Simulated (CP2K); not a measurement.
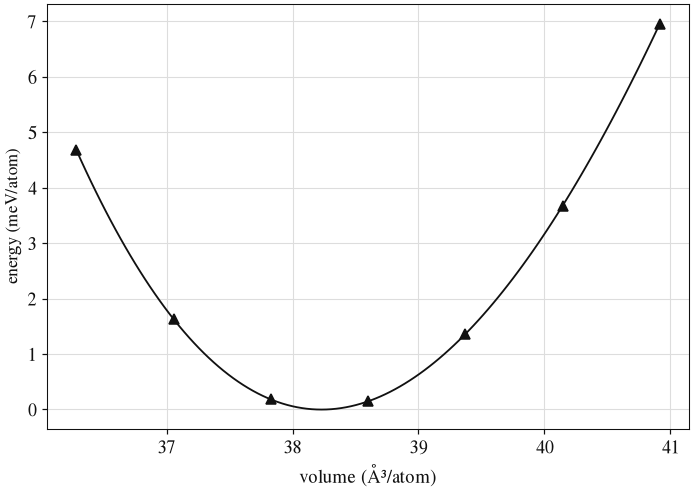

Plotted: energy against volume for CsAu, space group Pm-3m (No. 221).

The given structure:
```
Au Cs
1.0
     4.25800    0.00000    0.00000
     0.00000    4.25800    0.00000
     0.00000    0.00000    4.25800
Au Cs
1 1
Direct
  0.00000 0.00000 0.00000
  0.50000 0.50000 0.50000
```

How it was computed, with CP2K 2026.2: DFT in Gaussian orbitals with a plane-wave density, no spin polarisation; energies at scaled volumes of the given cell, shape and fractions fixed, counted from the fit's minimum, third-order Birch-Murnaghan fit. Level: PBEsol.

k mesh 6×6×6; occupations Fermi–Dirac; smearing width 0.01 eV; potentials GTH PBE with UZH DZVP basis; density cutoff 6803 eV; program settings ngrids 4, basis sets Au DZVP-MOLOPT-PBE-GTH-q11, basis sets Cs DZVP-MOLOPT-PBE-GTH-q9, cutoff ry 500 Ry, rel cutoff ry 60 Ry.

From this curve and the settings, what does the calculation give for the pressure at the same points?

The pressure falls from 0.81 GPa at volume 36.284 Å³/atom to −0.77 GPa at 40.916 Å³/atom, and changes sign near 38.24 Å³/atom.

| volume (Å³/atom) | pressure (GPa) |
| --- | --- |
| 36.284 | 0.81 |
| 37.056 | 0.46 |
| 37.828 | 0.15 |
| 38.600 | −0.13 |
| 39.372 | −0.37 |
| 40.144 | −0.58 |
| 40.916 | −0.77 |

Caveats: spin-orbit coupling left out, heavy elements.

Run time: the PBEsol equation of state behind this (2 atoms in its input) took 84 s on 2 threads of Intel Xeon 6975P-C (Granite Rapids). The host was shared with other jobs, which can slow a run.
